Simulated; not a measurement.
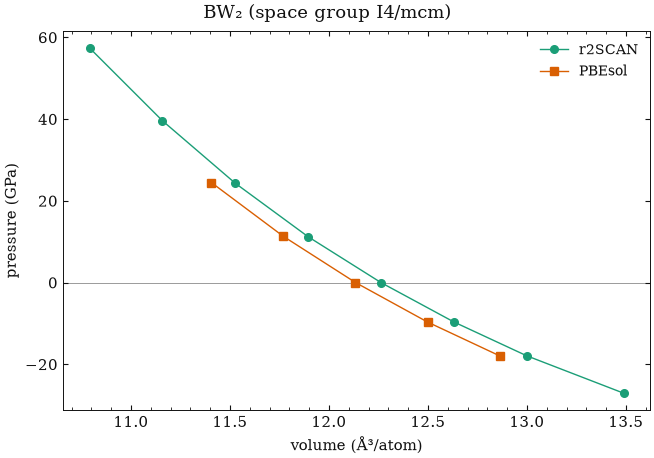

Plotted: pressure against volume, with one curve for each functional, for BW₂ (space group I4/mcm).

Calculation: third-order Birch-Murnaghan fit to density functional energies at scaled volumes of the given relaxed cell, shape and atoms relaxed at each volume (as far as symmetry leaves them free); energies count from the fitted minimum; plane waves with PAW datasets, Γ-centred k mesh. All runs: no spin polarisation.

- k mesh: 10×10×10
- occupations: Gaussian
- smearing width: 0.1 eV

Settings that differ: r2SCAN: wave cutoff 500 eV; PBEsol: wave cutoff 420 eV.

Question: Order the curves by fitted equilibrium volume, smallest first.

Answer: PBEsol 12.13, r2SCAN 12.26 Å³/atom.

Question: For r2SCAN: how does the pressure vary with volume?

Answer: It falls from 57.40 GPa at volume 10.791 Å³/atom to −27.09 GPa at 13.489 Å³/atom, and changes sign near 12.26 Å³/atom.

The computed values:

r2SCAN:
| volume (Å³/atom) | pressure (GPa) |
| --- | --- |
| 10.791 | 57.40 |
| 11.159 | 39.59 |
| 11.527 | 24.29 |
| 11.895 | 11.20 |
| 12.263 | −0.02 |
| 12.631 | −9.65 |
| 12.998 | −17.91 |
| 13.489 | −27.09 |

PBEsol:
| volume (Å³/atom) | pressure (GPa) |
| --- | --- |
| 11.406 | 24.47 |
| 11.770 | 11.29 |
| 12.134 | 0.00 |
| 12.498 | −9.67 |
| 12.862 | −17.94 |

Timing: 13 of the runs behind this (inputs of 6 atoms) took 25 s to 3.2 min of wall time each (median 2.3 min), on 1 to 2 threads of various Arm Neoverse and Intel Xeon processors. For example: PBEsol fixed-volume relaxation (4 runs), 25 to 40 s each on 2 threads; r2SCAN cell relaxation, 3.2 min on one thread. Each time covers all that its run computed. The hosts were shared with other jobs. The program was a development build.
